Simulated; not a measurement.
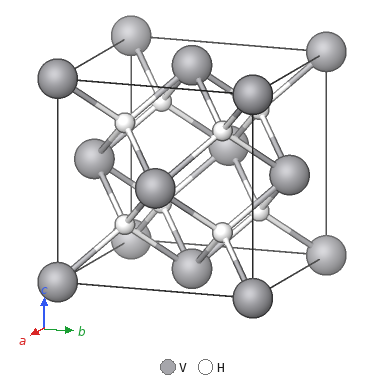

System: VH₂, space group Fm-3m (No. 225). The picture shows the conventional cell.

Input of the run:
```
crystal:
  lattice:
    - [0.0, 2.0703835426, 2.0703835426]
    - [2.0703835426, 0.0, 2.0703835426]
    - [2.0703835426, 2.0703835426, 0.0]
  atoms:
    - { symbol: V, position: [0.0, 0.0, 0.0] }
    - { symbol: H, position: [0.25, 0.25, 0.25] }
    - { symbol: H, position: [0.75, 0.75, 0.75] }
basis:
  ecutwfc: 420
kpoints:
  mp_grid: { grid: [18, 18, 18] }
hamiltonian:
  xc: pbesol
scf:
  occupations: { method: fermi_dirac, width: 0.15 }
output:
  eigenvalues: true
phonons:
  method: dfpt
  eigenvectors: true
```

Run as:
```bash
dft run input.yaml --threads 1 --pin off --max-ram 3072MiB --backend cpu --events-out ev --progress --plain --runs-dir out
```

How it was computed, with an electronic-structure code: harmonic phonon frequencies at the zone centre with atoms at rest in the given cell, without the long-range term of polar modes, the three translations left out, imaginary frequencies are negative; plane waves with PAW datasets, Γ-centred k mesh. Level: PBEsol, no spin polarisation.

wave cutoff 420 eV; k mesh 18×18×18; occupations Fermi–Dirac; smearing width 0.15 eV; volume relative to the relaxed cell 0.98; phonon method linear response.

What does the calculation give for the zone-centre optical phonon frequencies (the three acoustic modes are left out)?

No frequency is imaginary, so the structure is stable to these displacements (zone-boundary modes weren't tested here). The highest mode lies at 1409.1 cm⁻¹. The optical modes lie at 1233.6 (×3), 1409.1 (×3) cm⁻¹.

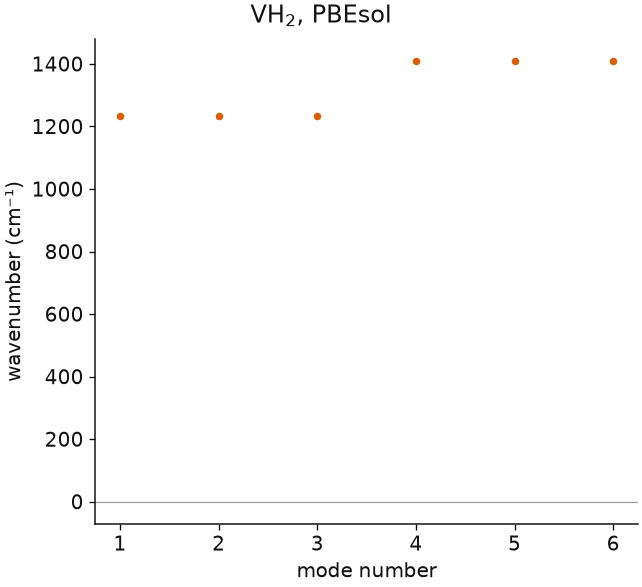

Caveats: metal sensitive to the k mesh.

Run time: the PBEsol phonon run behind this needed 28 s (wall time) on one thread of Arm Neoverse V1, with a peak memory of 0.59 GiB. The host was shared, and the program was a development build.
